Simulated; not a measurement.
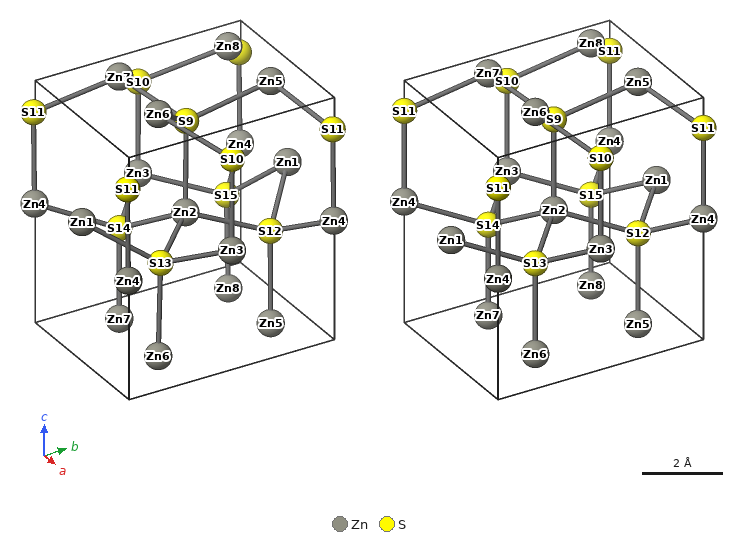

Two geometries of a defect cell of composition Zn$_{8}$S$_{7}$ (coarse preliminary run), drawn at one scale. One is the start of a relaxation, the other its converged end. Style: ball-and-stick. Shown: the cell of the calculation, reduced to other axes (origin shifted), slightly off an axis. Lengths and directions refer to the drawn axes.

The calculation used an electronic-structure code, DFT PBE, scalar-relativistic, plane waves, PAW. Settings: plane-wave cutoff 420 eV; k-point mesh 1 × 1 × 1; occupations gaussian; smearing width 0.01 eV; no spin polarisation; atoms relaxed in a fixed cell; force threshold 0.025 eV/Å; at most 45 steps.

Q: Which of the two is the end point?

A: The left one is the relaxed one. Case: S vacancy (site b), charge +0, atoms relaxed at the host's cell. After 4 geometry steps the energy has fallen by 0.525 eV per cell of the calculation. The largest force component goes from 0.67 to 0.02 eV/Å. The largest move is that of Zn1, 0.47 Å along +c. By element the largest moves are Zn 0.47 Å, S 0.15 Å. The cell doesn't change. Among the contacts that change: Zn5–S11 2.356 → 2.443 Å, Zn5–S12 2.361 → 2.421 Å, Zn1–S12 2.356 → 2.412 Å, Zn2–S12 2.356 → 2.399 Å. Bond angles that change, for instance: S12–Zn1–S13 109.3° → 96.1°, Zn1–S13–Zn6 109.6° → 119.4°, Zn5–S11–Zn8 109.3° → 119.0°. Cost: 12 s on 4 threads of Intel(R) Xeon(R) Processor @ 2.50GHz (Skylake/Cascade Lake), on a shared host, peak memory 0.47 GiB.

Limits of the set-up: the periodic images lie only 6.3 Å apart, so the values are limited by the cell's size.
